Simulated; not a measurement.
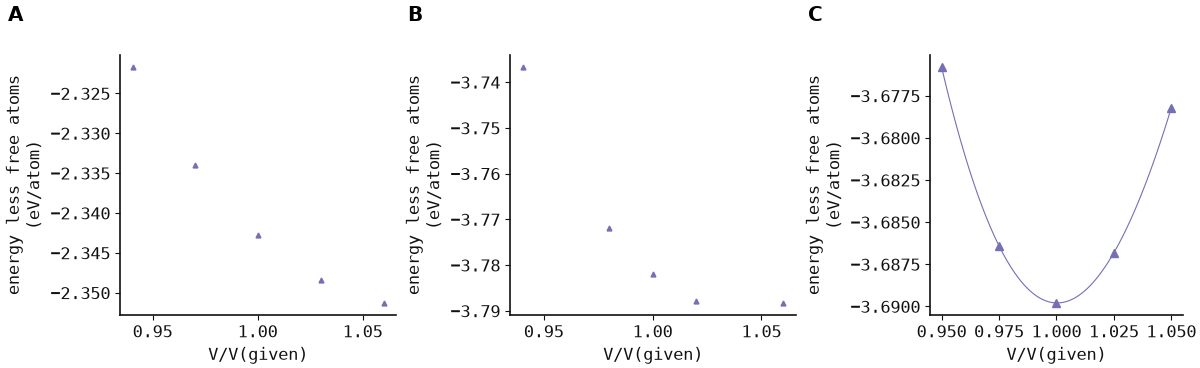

Each panel shows the energy less free atoms against V/V(given) for one of these solids: Bi, Fm-3m (No. 225), 31.8 Å³/atom; CsAu, Pm-3m (No. 221), 38.6 Å³/atom; YTl, Pm-3m (No. 221), 26.4 Å³/atom.

Computed with an electronic-structure code: periodic Kohn-Sham DFT of a crystal at fixed atoms, scaled to the stated factor times the given cell; pressure positive in compression, energy less spherical unpolarised free atoms. Level: PBE, no spin-orbit coupling.

Q: Match the panels to the solids.

A: A is CsAu (energy less free atoms from −2.3513 eV/atom to −2.3217 eV/atom); B is YTl (energy less free atoms from −3.7883 eV/atom to −3.7367 eV/atom); C is Bi (energy less free atoms from −3.6898 eV/atom to −3.6758 eV/atom, V0 31.81 Å³/atom, B0 51.2 GPa).

For Bi, limits of the calculation: no spin-orbit coupling on heavy atoms.

For CsAu, limits of the calculation: no spin-orbit coupling on heavy atoms; the volumes run don't bracket the minimum of the energy, so any equilibrium value is extrapolated.

For YTl, limits of the calculation: no spin-orbit coupling on heavy atoms.

Timing: 15 timed runs behind this took 13 to 32 s of wall time each (median 21 s), on one thread (processor not recorded). The program was a development build.
